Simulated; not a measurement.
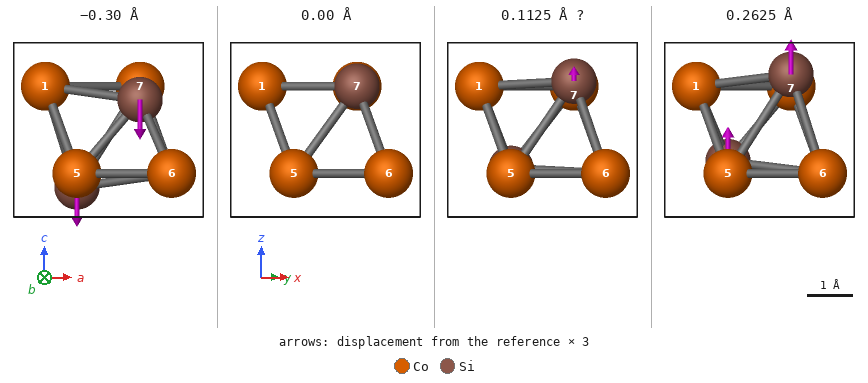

A scan of solid Co3Si (P6_3/mmc): the whole Si sublattice is shifted rigidly, along Cartesian [0 0 1], all else fixed. The picture is a ball-and-stick view of the cell of the calculation, seen along the b axis. Purple arrows: displacements from the reference.

Method: DFT PBEsol, scalar-relativistic, plane waves, PAW. (plane-wave cutoff 420 eV; k-point mesh 12 × 12 × 10; occupations gaussian; smearing width 0.15 eV; no spin polarisation). Energies (free energies at the smearing named) are counted from the relaxed crystal.

```
displacement (Å)  ΔE (meV/cell)
         −0.3000           1045
         −0.1500            248
          0.0000              0
          0.0375             15
          0.0750             61
          0.1125              ?
          0.1875            391
          0.2250            570
          0.2625            787
```

One row is withheld. What is its energy?

Answer. A straight line between the two neighbours gives 171 meV/cell. A cubic through the four nearest rows (0.0375, 0.0750, 0.1875, 0.2250) gives, with Lagrange weights, (−0.3000)(15) + (1.0000)(61) + (0.5000)(391) + (−0.2000)(570) = 138 meV/cell. The calculation gives 138 meV/cell, so the cubic is right to the digits shown and the straight line 33 meV/cell too high, as the curve bends upwards here.

The whole profile:

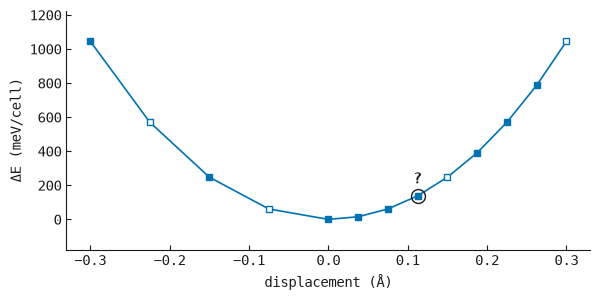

Limits of the set-up: an element that often carries a moment was run without spin polarisation.

Cost: 9 of the runs behind this (PBEsol single point; inputs of 8 atoms) took 5.5 to 14 s of wall time each (median 9.4 s), on 2 threads of AMD EPYC 9R45 (Zen 5). Launch command: `dft run input.yaml --threads 2 --pin off --max-ram 5120MiB --backend cpu --events-out ev --progress --plain --runs-dir out`. The hosts were shared, and the program was a development build.
